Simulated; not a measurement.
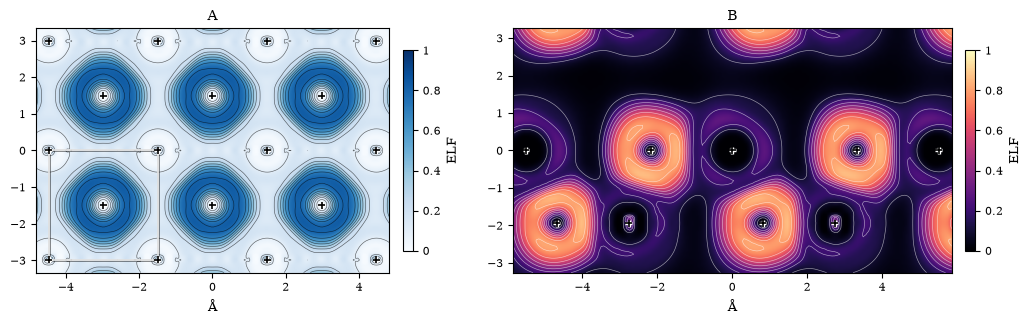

The electron localisation function of 2 systems, each on a plane through atoms (crosses mark nuclei in the plane).

Level of theory: DFT, HSE06, plane waves, PAW.

System 1: GaN, the (001) plane of the conventional cell. Space group I4/mmm; started from the measured structure prototype, which need not be the ambient phase; changed on purpose from its base cell (uniaxial x strain -4.0%); computed pressure about 10 GPa in this cell.

System 2: InGaN2, the (110) plane of the conventional cell. Space group P3m1; a structure from a database of computed crystals, not necessarily the ambient phase; started from the database structure prototype, which need not be the ambient phase.

```cif
data_structure
_symmetry_space_group_name_H-M 'P 1'
_symmetry_Int_Tables_number 1
_cell_length_a 3.3594
_cell_length_b 3.3594
_cell_length_c 5.5048
_cell_angle_alpha 90.000
_cell_angle_beta 90.000
_cell_angle_gamma 120.000
_cell_volume 53.80
loop_
_atom_site_label
_atom_site_type_symbol
_atom_site_fract_x
_atom_site_fract_y
_atom_site_fract_z
_atom_site_occupancy
In1 In 0.00000 0.00000 0.99763 1
Ga1 Ga 0.66667 0.33333 0.49548 1
N1 N 0.66667 0.33333 0.14620 1
N2 N 0.00000 0.00000 0.60229 1
```

**Which map belongs to which system?**

Panel A is system 1, GaN: the plane holds Ga and N. Ga–N (2.11 Å): the ELF peaks at about 0.85 in the valence shell of N, 0.7 Å from its nucleus, and is about 0.35 at the midpoint. Panel B is system 2, InGaN2: the plane holds In, Ga and N. Ga–N (1.92 Å): the ELF peaks at about 0.85 in the valence shell of N, 0.6 Å from its nucleus, and is about 0.50 at the midpoint.

Timing: of two timed runs behind this (HSE06 single point; inputs of 2 to 4 atoms), the shorter needed 28 s of wall time and the longer 58 s, on 4 threads of Arm Neoverse V1. Launch command: `dft run input.yaml --threads 4 --pin off --max-ram 4608MiB --backend cpu --events-out ev --progress --plain --runs-dir out`. The hosts were shared, and the program was a development build.
